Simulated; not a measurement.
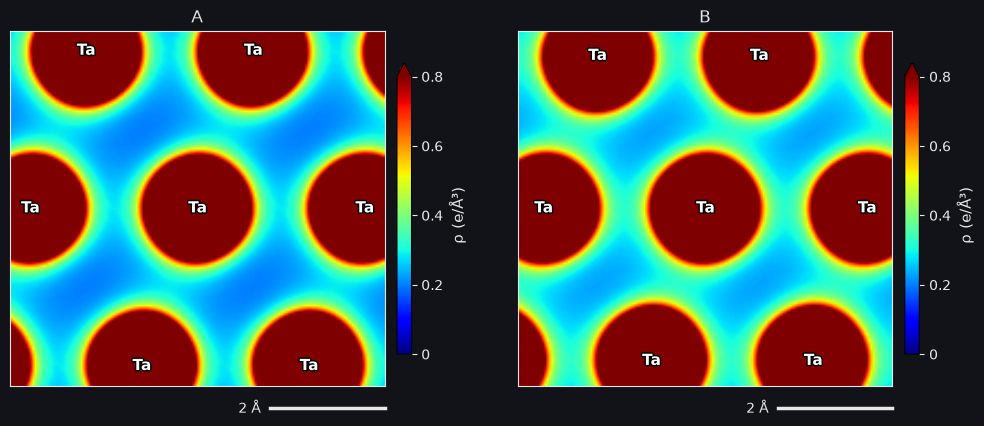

Ta. The valence charge density (pseudo) of two cells that differ in size, on the (11̄0) plane of each (indices in the axes of the calculation cell), at one length scale and on one colour scale: A has 19.1 Å³ an atom and B 17.3.

Theory: Kohn-Sham DFT of a periodic cell, LDA, built-in PAW.

Core electrons are frozen (PAW), and the valence fields are smoothed inside the atomic spheres.

The larger cell:

```cif
data_structure
_symmetry_space_group_name_H-M 'P 1'
_symmetry_Int_Tables_number 1
_cell_length_a 2.9162
_cell_length_b 2.9162
_cell_length_c 2.9162
_cell_angle_alpha 109.471
_cell_angle_beta 109.471
_cell_angle_gamma 109.471
_cell_volume 19.09
loop_
_atom_site_label
_atom_site_type_symbol
_atom_site_fract_x
_atom_site_fract_y
_atom_site_fract_z
_atom_site_occupancy
Ta1 Ta 0.00000 0.00000 0.00000 1
```

The smaller cell: a = 2.821 Å, b = 2.821 Å, c = 2.821 Å, α = 109.47°, β = 109.47°, γ = 109.47°.

Question: What changes from the larger cell to the smaller?

Answer: From the larger cell to the smaller, the shortest Ta–Ta contact goes from 2.92 to 2.82 Å, and the density at its midpoint from 0.28 to 0.33 e/Å³; the pressure goes from −19 to −1.0 GPa.

Run times: of two timed runs behind this (LDA single point), the shorter took 0.55 s of wall time and the longer 0.56 s, on 2 threads of Arm Neoverse V2. Launch command: `dft run input.yaml --threads 2 --pin off --max-ram 5632MiB --backend cpu --events-out ev --progress --plain --runs-dir out`. The hosts were shared, and the program was a development build.
